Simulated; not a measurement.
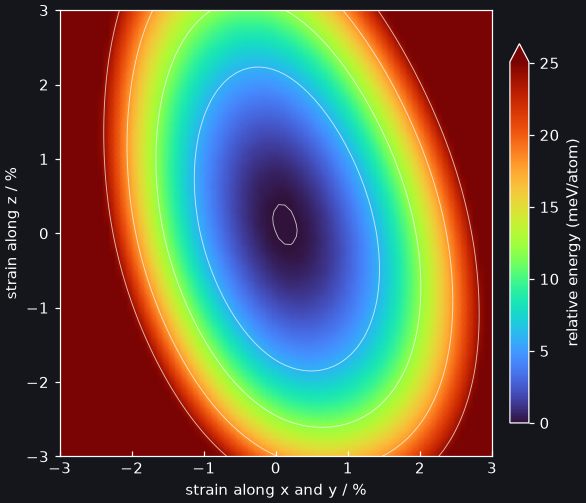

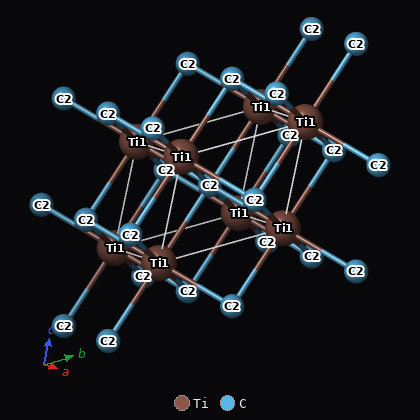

Energy landscape of TiC (Fm-3m, No. 225; 2 atoms in the cell). The cell is strained homogeneously, by one strain along x and y and another along z, with fractional coordinates fixed (x, y and z along the cube axes). Coordinates scanned: (1) strain along x and y; (2) strain along z. Grid: 5 × 5 points. Points are written as (first, second). Energies are in meV/atom, from the lowest grid point. The reference cell is the one listed in the database, not relaxed at this level. Theory: DFT PBE, scalar-relativistic, plane waves, PAW. Settings: cutoff 420 eV, k-mesh 18×18×18, gaussian smearing 0.15 eV, no spin polarisation.

In the figure: a smooth colour map with a few white contour lines, one colour for all values above the top of the scale. Between grid points the surface is interpolated. The second picture is the structure at the lowest point

Q: Describe this landscape.

A: The lowest grid point is at (0.0 %, 0.0 %). No other kind of well shows on this grid. The highest grid point, (−3.0 %, −3.0 %), lies 76.1 meV/atom above the lowest. Round the minimum the valley is somewhat tilted: raising strain along x and y shifts the best value of strain along z downwards (coupling k₁₂/√(k₁₁k₂₂) about 0.3).

The values on the grid:

```
strain along z ↓, strain along x and y →  −3.0  −1.5   0.0   1.5   3.0
                                     3.0  41.5  15.9  11.5  25.2  54.4
                                     1.5  39.3  10.4   2.6  13.0  39.0
                                     0.0  43.6  11.2   0.0   7.0  29.6
                                    −1.5  55.4  19.5   4.7   8.2  27.5
                                    −3.0  76.1  36.5  18.1  18.1  33.9
```
